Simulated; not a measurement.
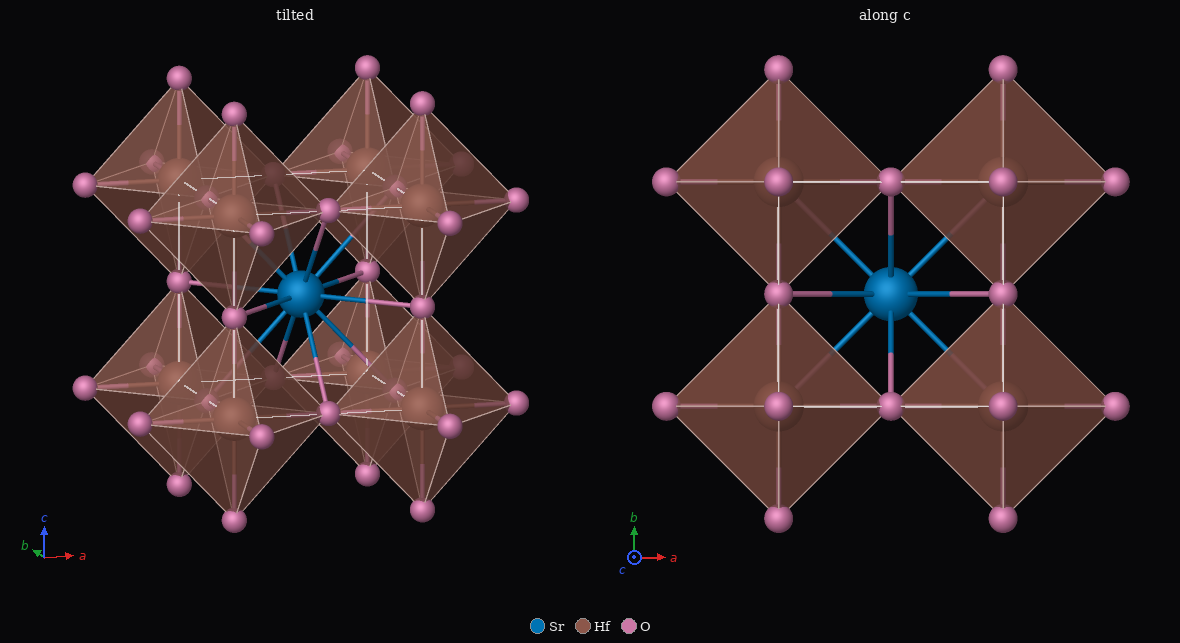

Crystal structure, polyhedral style, seen slightly off an axis and along the c axis. The frame is the conventional unit cell; atoms at its boundary are shown with their periodic copies. A few atoms beyond the faces are included.

SrHfO$_{3}$, space group P4/mmm (No. 123), a = 3.904 Å, b = 3.904 Å, c = 4.118 Å, α = 90.00°, β = 90.00°, γ = 90.00°. The cell started as a structure as deposited in the Crystallography Open Database. The cell was then strained or its atoms displaced on purpose. It went into a calculation with the program.

This one geometry was computed with an electronic-structure code (DFT, plane waves, PAW) at three levels of theory: HSE06, r2SCAN and PBE. It was relaxed with r2SCAN and then strained.

Which level gives the highest pressure at this volume, and what does that say about its equilibrium volume?

Highest: PBE (28.6 GPa), which points to the largest equilibrium volume. Lowest, with the smallest volume: HSE06 (24.7 GPa) and r2SCAN (24.6 GPa). Levels within 0.5 GPa of each other can't be told apart.

How does the band gap change with the level of theory?

PBE: a gap of 3.74 eV, direct; r2SCAN: a gap of 4.34 eV, direct; HSE06: a gap of 5.38 eV, indirect.

Collect the results in a table.

| level | cutoff (eV) | k-mesh of the run's cell | gap (eV) | pressure (GPa) |
| --- | --- | --- | --- | --- |
| HSE06 | 420 | 4×4×4 | 5.38 | 24.7 |
| r2SCAN | 500 | 6×6×6 | 4.34 | 24.6 |
| PBE | 420 | 6×6×6 | 3.74 | 28.6 |

Gaps are taken on the k-mesh or band path of each run.

Wall times with 5 atoms in the input: PBE single point, 2 s; r2SCAN single point, 4.3 s; HSE06 single point, 28 s. They ran on 4 threads of Arm Neoverse V1. Launch command: `dft run input.yaml --threads 4 --pin off --max-ram 4608MiB --backend cpu --events-out ev --progress --plain --runs-dir out`. This isn't a like-for-like benchmark. The hosts were shared, and the program was a development build.
